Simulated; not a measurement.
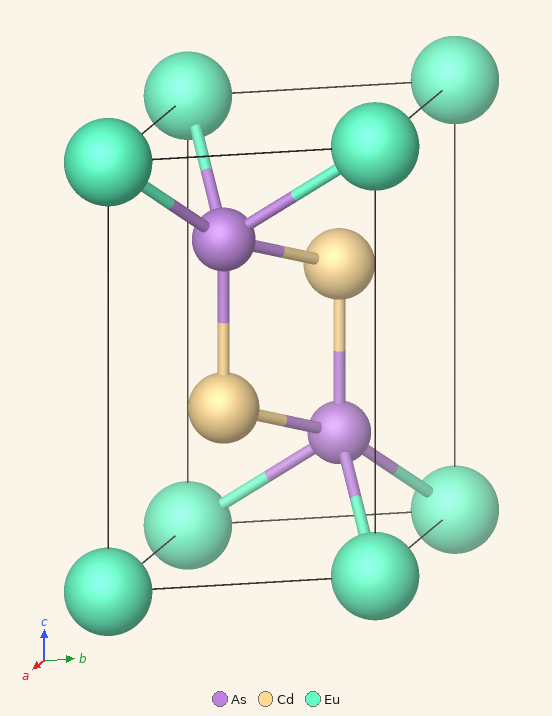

An orthographic ball-and-stick view of the structure, slightly off an axis. One conventional unit cell is framed, with atoms on its boundary repeated.

Sticks join As–Cd up to 3.42 Å, As–Eu up to 4.02 Å (cut-off distances).

> Formula?

EuCd₂As₂. The cell holds 1 Eu, 2 Cd, 2 As, counting shared atoms by their share.

> Name the lattice type.

Primitive hexagonal lattice; the crystal system is trigonal.

> Determine the space group.

P-3m1 (No. 164), with As on 2d, Cd on 2d and Eu on 1a.

> Structure type?

CaAl₂Si₂ type.

> Is the bonded network molecular, chain-like, layered or three-dimensional?

The bonds build a three-dimensional framework.

Starting structure: a structure listed in the Materials Project. It was relaxed at fixed volume with DFT PBE, scalar-relativistic, plane waves, PAW.

The PBE fixed-volume relaxation behind this (5 atoms in its input) took 45 s of wall time on 4 threads of Arm Neoverse V2, with a peak memory of 0.77 GiB. The host was shared, so the time is rough. The program was a development build.
